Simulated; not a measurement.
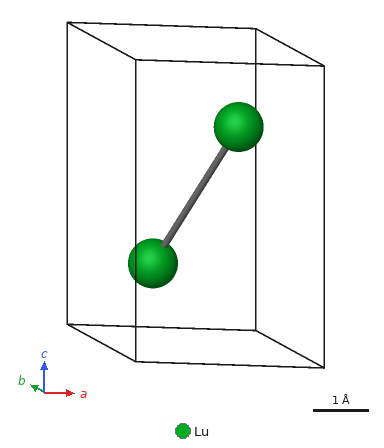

A ball-and-stick rendering, viewed slightly off an axis. Lines trace the edges of the conventional unit cell.

The box has a = 3.510 Å, b = 3.510 Å, c = 5.678 Å, α = 90.00°, β = 90.00°, γ = 120.00°.

The bonds drawn are Lu–Lu up to 3.91 Å (cut-off distances).

The composition is Lu.

> State the space group and its number.

P6_3/mmc (No. 194), with Lu on 2c.

> Name the structure type.

Hexagonal close-packed (Mg type).

> In how many dimensions do the bonds extend?

The bonds build a three-dimensional framework.

The model was built from a structure as deposited in the Crystallography Open Database. The cell was then strained or its atoms displaced on purpose. It went into a calculation with the program.

At this level of theory the cell isn't at rest (stretched, at -4 GPa), so its distances can differ from those at equilibrium, the more so the softer the solid.

The run behind this (2 atoms in its input) took 23 s of wall time on one thread of Arm Neoverse N1, with a peak memory of 0.47 GiB. The host was shared, and the program was a development build.
